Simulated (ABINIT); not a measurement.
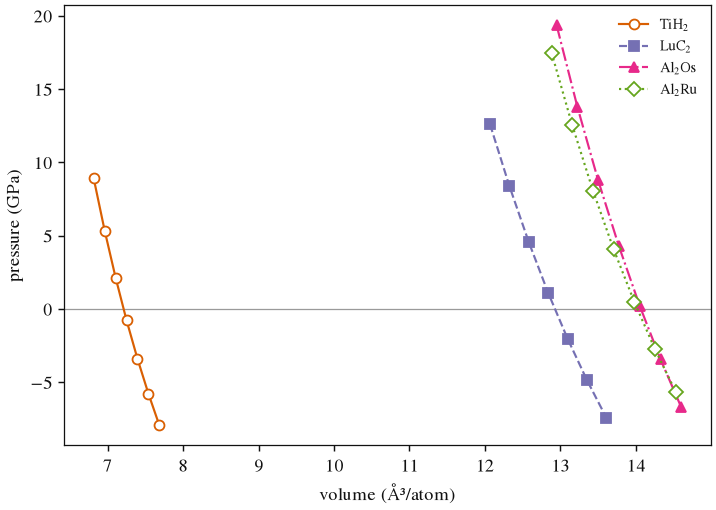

Computed with ABINIT 10.8.3: plane-wave DFT, no spin polarisation; energies at scaled volumes of the given cell, shape and fractions fixed, counted from the fit's minimum, third-order Birch-Murnaghan fit. Level: PBE.

occupations Fermi–Dirac; smearing width 0.05 eV; potentials JTH PAW PBE v2.0.

Figure. Pressure against volume, with one curve for each compound, for Al₂Os, Al₂Ru, LuC₂ and TiH₂ (all in space group I4/mmm (No. 139)).

Settings that differ: TiH2: wave cutoff 680 eV, k mesh 12×12×12; LuC2: wave cutoff 626 eV, k mesh 10×10×10; Al2Os: wave cutoff 408 eV, k mesh 12×12×12; Al2Ru: wave cutoff 408 eV, k mesh 12×12×12.

The fitted equilibrium volumes, smallest first, are TiH₂ 7.213, LuC₂ 12.960, Al₂Ru 14.030, Al₂Os 14.078 Å³/atom. The fitted bulk moduli, smallest first, are TiH₂ 141.1, LuC₂ 158.9, Al₂Ru 171.2, Al₂Os 195.1 GPa. For TiH₂, the pressure falls from 8.89 GPa at volume 6.8155 Å³/atom to −7.95 GPa at 7.6856 Å³/atom, and changes sign near 7.21 Å³/atom. For LuC₂, the pressure falls from 12.58 GPa at volume 12.07 Å³/atom to −7.42 GPa at 13.61 Å³/atom, and changes sign near 12.93 Å³/atom. For Al₂Os, the pressure falls from 19.35 GPa at volume 12.95 Å³/atom to −6.73 GPa at 14.60 Å³/atom, and changes sign near 14.07 Å³/atom.

Keep in mind: paw spheres overlap (LuC2); pressures at fixed basis lie under the slope of the energies; the atomic fractions, and in a volume scan the shape, are frozen while scaling, which makes layered, chain and framework solids too stiff.

Input of one of the runs behind the figure:
```
# Datasets: one volume each
ndtset 7
getwfk -1
scalecart1 3*0.9795861087
scalecart2 3*0.9864848297
scalecart3 3*0.9932883884
scalecart4 3*1.0000000000
scalecart5 3*1.0066227096
scalecart6 3*1.0131594038
scalecart7 3*1.0196128224

# Pseudopotentials
pp_dirpath "./"
pseudos "Os.GGA_PBE-JTH.xml, Al.GGA_PBE-JTH.xml"

# Structure
acell 4.7128640369 4.7128640369 4.7128640369 Angstrom
rprim
    -0.3347568267     0.3347568267     0.8808380861
     0.3347568267    -0.3347568267     0.8808380861
     0.3347568267     0.3347568267    -0.8808380861
ntypat 2
znucl 76 13
natom 3
typat 1 2 2
xred
     0.0000000000     0.0000000000     0.0000000000
     0.6613318600     0.6613318600     0.0000000000
     0.3386681400     0.3386681400     0.0000000000

# Plane-wave basis
ecut 15.0
pawecutdg 30.0

# k points
kptopt 1
ngkpt 12 12 12
nshiftk 1
shiftk 0.0 0.0 0.0

# Exchange and correlation
ixc 11

# Bands and occupations
nband 11
occopt 3
tsmear 0.05 eV

# SCF cycle
nstep 100
tolvrs 1.0e-9

# Output
iomode 3
prtwf 1
prtden 0
prteig 0
prtebands 0
```

Command:
```bash
abinit run.abi > log 2>&1
```

Timing: 4 timed runs behind this (PBE equation of state; inputs of 3 atoms) needed 5.5 to 41 min of wall time each, on one thread of various Arm Neoverse and Intel Xeon processors. The hosts were shared with other jobs, which can slow a run.
